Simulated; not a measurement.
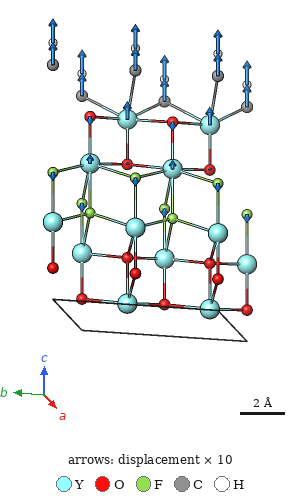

A constrained relaxation of a slab of composition Y4HCO4F2 (cut from the R-3m phase). The starting structure is drawn; blue arrows show the displacements, 10 times their true length.

Style: ball-and-stick. Shown: the 1 × 2 repeat of the cell, outlined in the plane, without the vacuum, from a free direction.

Case: CH put at a hollow Y-O site. The slab is the (0 0 1) face of YOF with CH on it. 5 atoms are held fixed.

Level of theory: DFT PBE, scalar-relativistic, plane waves, PAW.

Input file:
```yaml
crystal:
  lattice:
    - [3.8195034459, 0.0, 0.0]
    - [-1.909751723, 3.307787014, 0.0]
    - [0.0, 0.0, 29.3040096194]
  atoms:
    - { symbol: "Y", position: [0.6666666667, 0.3333333333, 0.2900626949] }
    - { symbol: O, position: [0.0, 0.0, 0.3091736935] }
    - { symbol: O, position: [0.6666666667, 0.3333333333, 0.3676750331] }
    - { symbol: "Y", position: [0.0, 0.0, 0.3867860317] }
    - { symbol: F, position: [0.3333333333, 0.6666666667, 0.4231477161] }
    - { symbol: F, position: [0.0, 0.0, 0.4712176917] }
    - { symbol: "Y", position: [0.3333333333, 0.6666666667, 0.5070307541] }
    - { symbol: O, position: [0.6666666667, 0.3333333333, 0.5260577721] }
    - { symbol: O, position: [0.3333333333, 0.6666666667, 0.5864718603] }
    - { symbol: "Y", position: [0.6666666667, 0.3333333333, 0.6023588634] }
    - { symbol: C, position: [0.0, 0.0, 0.6535463978], spin: 1.0 }
    - { symbol: H, position: [0.0, 0.0, 0.691083923] }
basis:
  ecutwfc: 420
kpoints:
  mp_grid: { grid: [9, 9, 1] }
hamiltonian:
  xc: pbe
scf:
  occupations: { method: gaussian, width: 0.05 }
output:
  forces: true
  eigenvalues: true
  populations: true
  write_density: true
  write_potential: true
  elf: true
  volumetric_format: npy
magnetization:
  spin_polarized: true
relax:
  adjacent_minimum: "off"
  f_tol: 0.03
  max_steps: 70
  constraints: [{ sites: [0, 1, 2, 3, 4] }]
efield:
  axis: 3
  dipole_correction: true
  ramp_width: 0.04
```

Run as
```bash
dft run input.yaml --threads 2 --pin off --max-ram 5120MiB --backend cpu --events-out ev --progress --plain --runs-dir out
```

**Describe the change and its energy.**

H12 moves most: 0.12 Å along the normal (+c). By element the largest moves are H 0.12 Å, C 0.11 Å, Y 0.09 Å, O 0.05 Å, F 0.04 Å. The lattice vectors keep their values. Near-neighbour distances that change, for instance: Y7–O9 2.328 → 2.237 Å, O8–Y10 2.236 → 2.315 Å, F5–Y7 2.458 → 2.504 Å, Y4–F6 2.474 → 2.431 Å. Among the angles between lasting bonds that change: Y7–O9–Y10 101.9° → 105.3°, Y10–O9–Y10 115.8° → 113.3°, Y7–F6–Y7 102.9° → 100.6°. After 4 geometry steps the energy has fallen by 0.112 eV per cell of the calculation. Largest force component left free by the constraints: 1.3 eV/Å at the start, 0.0069 eV/Å at the end. Cost: 4.8 min on 2 threads of Intel(R) Xeon(R) Platinum 8259CL CPU @ 2.50GHz (Skylake/Cascade Lake) (shared host), peak memory 0.95 GiB.

Limits of the set-up: the periodic images lie only 3.8 Å apart, so the values are limited by the cell's size.
